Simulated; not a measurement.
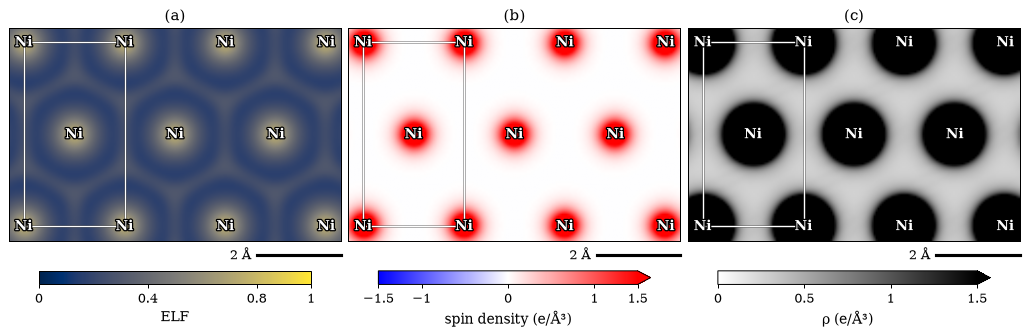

Figure. Ni. (a) ELF; (b) magnetisation density (up minus down); (c) valence pseudo-density on the (011) plane of the conventional cell.

Space group Immm; changed on purpose from its base cell (strain -0.0750 x Voigt [0, 0, 0, 1, 0, 0], atoms carried along); spin-polarised.

These are results of an electronic-structure code, DFT PBE, scalar-relativistic, plane waves, PAW, not measurements.

In a PAW calculation such maps are meaningful between the atoms, not at the nuclei.

Input file:

```
crystal:
  lattice:
    - [0.0, 1.701651875, 1.701651875]
    - [1.76795, -0.066298125, 1.76795]
    - [1.76795, 1.76795, -0.066298125]
  atoms:
    - { symbol: Ni, position: [0.0, 0.0, 0.0], spin: 0.81 }
basis:
  ecutwfc: 420
kpoints:
  mp_grid: { grid: [22, 22, 22] }
hamiltonian:
  xc: pbe
scf:
  occupations: { method: gaussian, width: 0.15 }
output:
  forces: true
  stress: true
  eigenvalues: true
  populations: true
  write_density: true
  write_potential: true
  elf: true
  volumetric_format: npy
magnetization:
  spin_polarized: true
```

Launched as:

```sh
dft run input.yaml --threads 1 --pin off --max-ram 2560MiB --backend cpu --events-out ev --progress --plain --runs-dir out
```

Below, planes, directions and counts refer to the conventional cell (a = 2.41 Å, b = 2.59 Å, c = 3.54 Å, α = 90.00°, β = 90.00°, γ = 90.00°).

> What do the fields say about this system?

The section cuts through Ni sites. Ni–Ni (2.41 Å): ρ at the midpoint is about 0.37 e/Å³; the ELF is about 0.25 at the midpoint (no localised pair shows between them). Ni–Ni (2.50 Å): the density is about 0.31 e/Å³ at the midpoint; the ELF is about 0.25 at the midpoint (no shared electron pair shows on this line). Between the atoms the lowest density in this plane is 0.27 e/Å³. The features right at Ni lie inside the PAW spheres, where the map follows smoothed inner orbitals and isn't to be read closely. The spin density sits on Ni: +0.7 μB (×2) in one cell of 2 atoms: parallel moments, as they must be, since the calculation's own cell holds one magnetic site. The cell of the calculation (1 atoms) carries 0.6 μB of net spin moment.

> Metal or insulator at this level of theory?

It has no gap at the Fermi level in this calculation.

The PBE single point behind this needed 52 s of wall time on one thread of Arm Neoverse V2, with a peak memory of 0.68 GiB. The host was shared, and the program was a development build.
